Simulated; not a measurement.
A series of calculations on Ti

### Relaxation

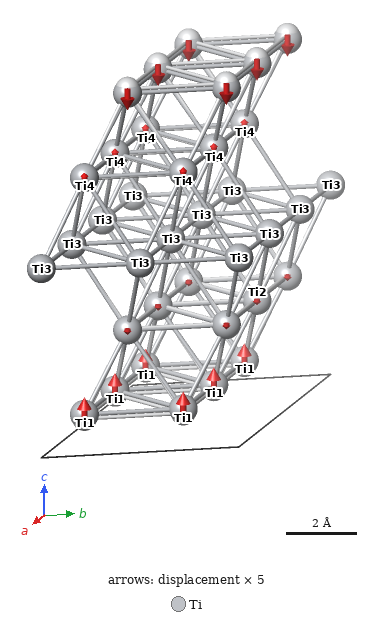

This is a relaxation of a slab of composition Ti (cut from the Fm-3m phase). The starting structure is drawn faded, the final one solid; red arrows show the displacements, 5 times their true length.

The picture is a ball-and-stick view of the 3 × 2 repeat of the cell, outlined in the plane, without the vacuum, seen slightly off an axis.

Case: (1 1 1) slab, atoms relaxed. The slab is the (1 1 1) face of Ti.

Theory: DFT r2SCAN, scalar-relativistic, plane waves, PAW. Set-up: plane-wave cutoff 500 eV; k-point mesh 12 × 12 × 1; occupations gaussian; smearing width 0.1 eV; no spin polarisation; dipole correction; atoms relaxed in a fixed cell; force threshold 0.02 eV/Å; at most 60 steps.

Question: Describe the change and its energy.

Answer: The largest moves relative to the layer's centre, 0.13 Å, are those of Ti atoms. The lattice vectors keep their values. Among the contacts that change: Ti–Ti 2.906 → 2.774 Å, Ti–Ti 2.906 → 2.936 Å. Over 3 geometry steps the energy falls by 92.4 meV per cell of the calculation. The largest force component goes from 0.53 to 0.00083 eV/Å. The run took 61 s on 1 thread of Intel(R) Xeon(R) 6975P-C (Granite Rapids) (shared host), peak memory 0.92 GiB.

### A change

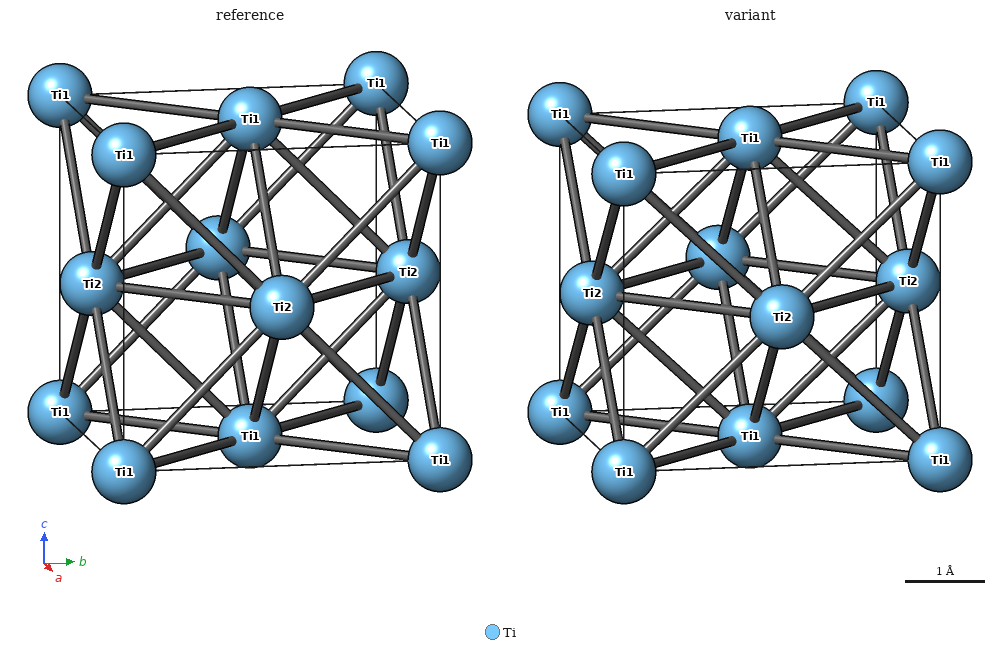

Left: crystalline Ti (set up in Fm-3m). Right: the same structure after one change, at the same scale. A ball-and-stick model of the conventional cell (2 times the calculation's cell), seen slightly off an axis. Lengths and directions refer to the drawn axes.

These are results of DFT PBE, scalar-relativistic, plane waves, PAW, not measurements. Settings: plane-wave cutoff 420 eV; k-point mesh 18 × 18 × 12; occupations gaussian; smearing width 0.1 eV; no spin polarisation.

Q: What was changed?

A: Strain along c alone, −6.0 %, is applied. Symmetry leaves the atoms no freedom, so this is a single point.

Q: What does the change do?

A: Near-neighbour distances before and after: Ti–Ti 2.908 → 2.822 to 2.908 Å. The space group (tolerance 0.01 Å) goes from Fm-3m (No. 225) to I4/mmm (No. 139). Energy change: +27.9 meV per atom. The pressure goes from 0.0 to 7.4 GPa. The principal stresses (compression positive) are 8.8 GPa along c and 6.6 GPa across it. All forces vanish by symmetry.

### A change

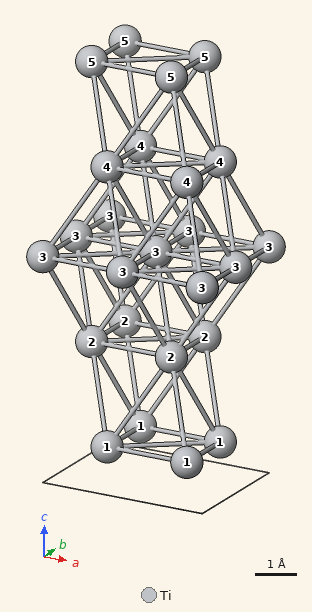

Reference structure: a (1 1 1) slab of Ti as cut from the relaxed bulk. A ball-and-stick model of the 2 × 2 repeat of the cell, outlined in the plane, without the vacuum, seen slightly off an axis.

Method: DFT r2SCAN, scalar-relativistic, plane waves, PAW. Settings: plane-wave cutoff 500 eV; occupations gaussian; smearing width 0.1 eV; no spin polarisation. The k-mesh is chosen for each cell (12×12×14, 12×12×1).

Now this is done to it. The atoms of the slab are relaxed at the bulk's in-plane cell.

### What is the effect?

The surface energy (mean of the two faces) falls from 2.13 to 2.03 J/m². The top spacing, between the Ti and Ti planes, goes from 2.37 to 2.21 Å (−6.9 %), the bottom one (Ti to Ti) from 2.37 to 2.21 Å (−6.9 %). The cell doesn't change. The largest moves relative to the layer's centre, 0.13 Å, are those of Ti1 and Ti5. Ti1 goes along the normal (+c). Near-neighbour distances before and after: Ti–Ti 2.906 → 2.774 to 2.936 Å.

Drawn alike, the variant:

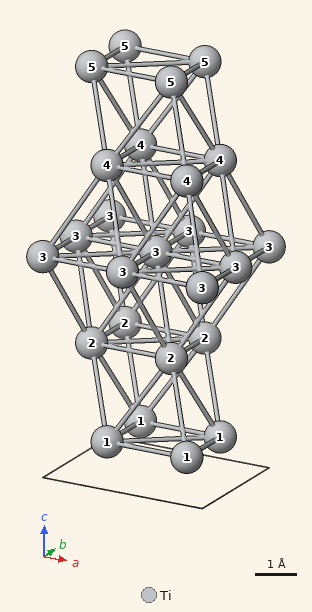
